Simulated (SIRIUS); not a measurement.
## Energy of Pb along an even scaling of the cell

System: Pb (Im-3m, 1 atom in the cell).
Method: Kohn-Sham DFT of a periodic cell, PBEsol, dojo-sr-pbesol-0.4.1-standard, no spin polarisation (SIRIUS 7.12.0).

The 7 runs differ only in the geometry, by an even scaling of the cell at fixed fractional positions. The structure derives from a Materials Project entry.

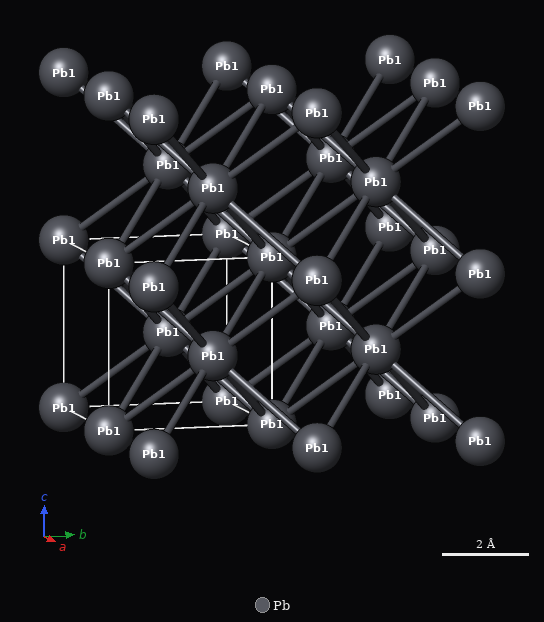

Figure 1. The structure of run 4 (ball-and-stick view of the cell 2 times as large as that of the calculation, set on its symmetry axes, repeated 2 × 2 × 2, seen slightly off an axis; atoms are numbered from 1 in the order of the input). An atom can appear more than once, as a periodic image.

## Input of run 4
```
{
  "control": {
    "processing_unit": "cpu",
    "verbosity": 2,
    "num_bands_to_print": 14,
    "print_forces": true,
    "print_stress": true
  },
  "parameters": {
    "electronic_structure_method": "pseudopotential",
    "xc_functionals": ["XC_GGA_X_PBE_SOL", "XC_GGA_C_PBE_SOL"],
    "gk_cutoff": 7.5,
    "pw_cutoff": 15.0,
    "ngridk": [9, 9, 9],
    "shiftk": [0, 0, 0],
    "smearing": "fermi_dirac",
    "smearing_width": 0.0018374661,
    "num_bands": 14,
    "num_mag_dims": 0,
    "num_dft_iter": 100,
    "energy_tol": 1e-08,
    "density_tol": 1e-06
  },
  "iterative_solver": {
    "type": "davidson",
    "min_tolerance": 1e-10
  },
  "mixer": {
    "type": "anderson",
    "beta": 0.7,
    "max_history": 8
  },
  "settings": {
    "tol_ne": 1e-10,
    "pseudo_grid_cutoff": 6.5
  },
  "unit_cell": {
    "lattice_vectors": [
      [-3.741014401058, 3.741014401058, 3.741014401058],
      [3.741014401058, -3.741014401058, 3.741014401058],
      [3.741014401058, 3.741014401058, -3.741014401058]
    ],
    "atom_coordinate_units": "lattice",
    "atom_types": ["Pb"],
    "atom_files": {
      "Pb": "Pb.json"
    },
    "atoms": {
      "Pb": [
        [0.0, 0.0, 0.0]
      ]
    }
  }
}
```

Command:
```bash
upf_to_json Pb.upf
OMP_NUM_THREADS=1 sirius.scf --input=sirius.json --output=out.json --task=0
```

Run 5 has the same physical settings and fractional positions; its lattice vectors (Å) are:
```
  -1.992770    1.992770    1.992770
   1.992770   -1.992770    1.992770
   1.992770    1.992770   -1.992770
```

## Results, with one run withheld

```tsv
run	volume per atom (Å³)	free energy per atom, from the lowest run given (meV)	pressure (GPa)
1	29.172	1.29	0.87
2	29.792	0.00	−0.19
3	30.413	2.56	−1.12
4	31.034	8.48	−1.93
5	31.654	?	?
6	32.275	28.64	−3.22
7	32.896	42.10	−3.73
```

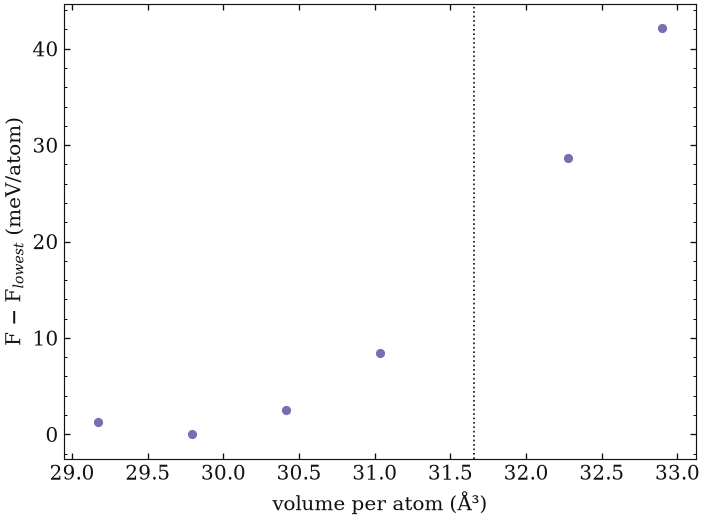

Figure 2. Free energy per atom of the runs given; the dotted line marks run 5.

What should run 5 give?

A cubic polynomial in V^(−2/3) (the Birch–Murnaghan form), fitted to the 6 runs given, misses them by at most 0.01 meV per atom. With x = V^(−2/3) − 0.10159 Å⁻², it reads F = 6.7685 − 4945.4 x + 8.6986e+05 x² + 8.4748e+06 x³ (meV per atom). At run 5 it gives 17.30 meV per atom, and the run itself gives 17.31. The slope of the fit gives a pressure −dF/dV of −2.62 GPa there, and the run prints −2.62 GPa. The fit has its minimum at 29.677 Å³ per atom, where V d²F/dV² gives 49.1 GPa: the bulk modulus at this level, since symmetry fixes the shape and the positions.

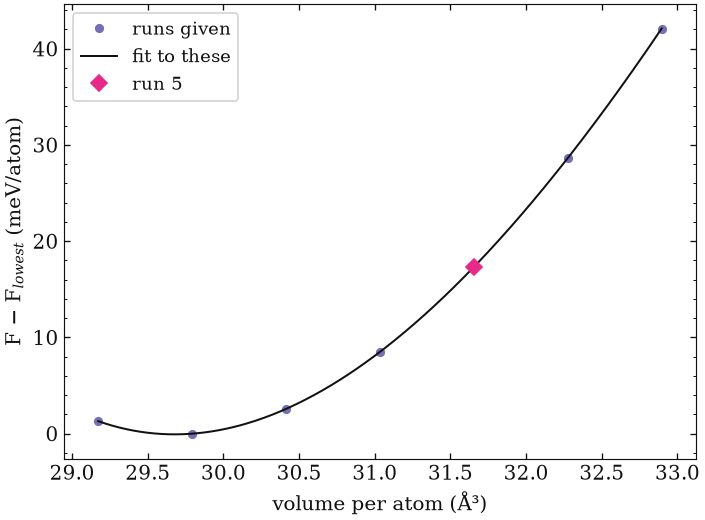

Figure 3. The fit and the withheld run.

## Some lines of the output (run 5)
```
[...]
[find] Total energy                   :     -70.26670789 (Ha),    -140.53341579 (Ry)
[find] Free energy (E-TS)             :     -70.26695202 (Ha),    -140.53390403 (Ry)
[find] Efermi                         :       0.39027321
[find] Total energy                   :     -70.26670800 (Ha),    -140.53341600 (Ry)
[find] Free energy (E-TS)             :     -70.26695214 (Ha),    -140.53390429 (Ry)
[find] Efermi                         :       0.39027467
[find] Total energy                   :     -70.26670807 (Ha),    -140.53341614 (Ry)
[find] Free energy (E-TS)             :     -70.26695217 (Ha),    -140.53390433 (Ry)
[find] Efermi                         :       0.39027705
[find] Total energy                   :     -70.26670808 (Ha),    -140.53341616 (Ry)
[find] Free energy (E-TS)             :     -70.26695217 (Ha),    -140.53390434 (Ry)
[find] Efermi                         :       0.39027712
[find] Total energy                   :     -70.26670809 (Ha),    -140.53341618 (Ry)
[find] Efermi                         :       0.39027754
```

Notes: Spin–orbit coupling is left out, which matters for Pb.

Run times: 7 timed runs behind this (PBEsol single point) needed 5.8 to 6.8 s of wall time each (median 6.4 s), on one thread of AMD EPYC 9R45 (Zen 5). The hosts were shared with other jobs.
